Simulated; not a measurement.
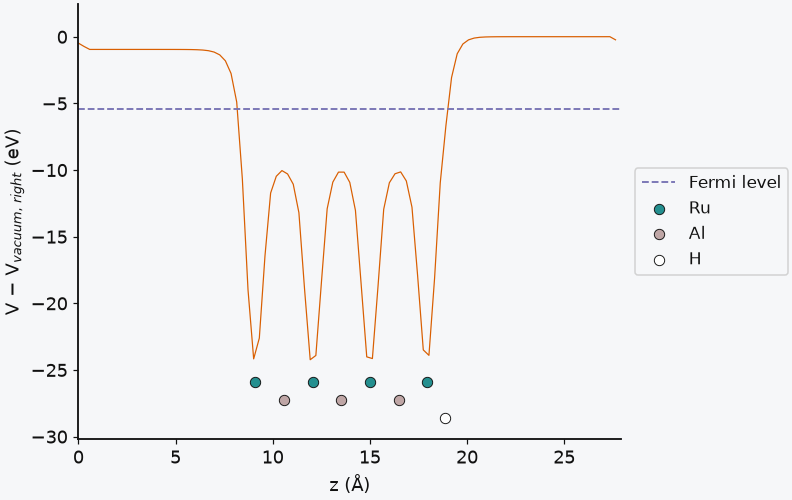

Plane-averaged electrostatic potential energy of an electron across the slab; circles at the bottom mark the heights of the atoms (positions after relaxation).

System: a (100) slab cut from AlRu (Pm-3m), of composition Al₃HRu₄ (not the bulk's), ended by Ru planes, 8 atoms in the cell. Starting structure of the relaxation:

```yaml
crystal:
  lattice:
    - [2.97641, 0.00000, 0.00000]
    - [0.00000, 2.97641, 0.00000]
    - [0.00000, 0.00000, 27.92922]
  atoms:
    - { symbol: Ru, position: [0.50000, 0.50000, 0.30434] }
    - { symbol: Al, position: [0.00000, 0.00000, 0.35763] }
    - { symbol: Ru, position: [0.50000, 0.50000, 0.41091] }
    - { symbol: Al, position: [0.00000, 0.00000, 0.46336] }
    - { symbol: Ru, position: [0.50000, 0.50000, 0.51615] }
    - { symbol: Al, position: [0.00000, 0.00000, 0.56900] }
    - { symbol: Ru, position: [0.50000, 0.50000, 0.61914] }
    - { symbol: H, position: [0.00000, 0.50000, 0.65351] }
```

Level of theory: DFT PBEsol, scalar-relativistic, plane waves, PAW, no spin polarisation, 10×10×1 k mesh, 420 eV cutoff, Gaussian smearing of 0.1 eV.

> Read off the work function of each face.

The work function is 5.46 eV at the right face and 4.50 eV at the left.

> How thick are slab and vacuum?

The outermost atoms are 9.8 Å apart, which leaves 18.2 Å of vacuum in a cell 27.9 Å high.

> Do the two faces differ, and what does that say about the slab's dipole?

The vacuum level is 0.96 eV higher at the right than at the left, so the slab carries a dipole along its normal; the ramp in the vacuum, at or near the edge of the plot, is the dipole correction that keeps each side flat.

Time and hardware: the PBEsol relaxation behind this (8 atoms in its input) took 60 s (wall time) on 2 threads of Intel Xeon Platinum 8375C (Ice Lake), with a peak memory of 0.69 GiB. Launch command: `dft run input.yaml --threads 2 --pin off --max-ram 5120MiB --backend cpu --events-out ev --progress --plain --runs-dir out`. The host was shared, and the program was a development build.
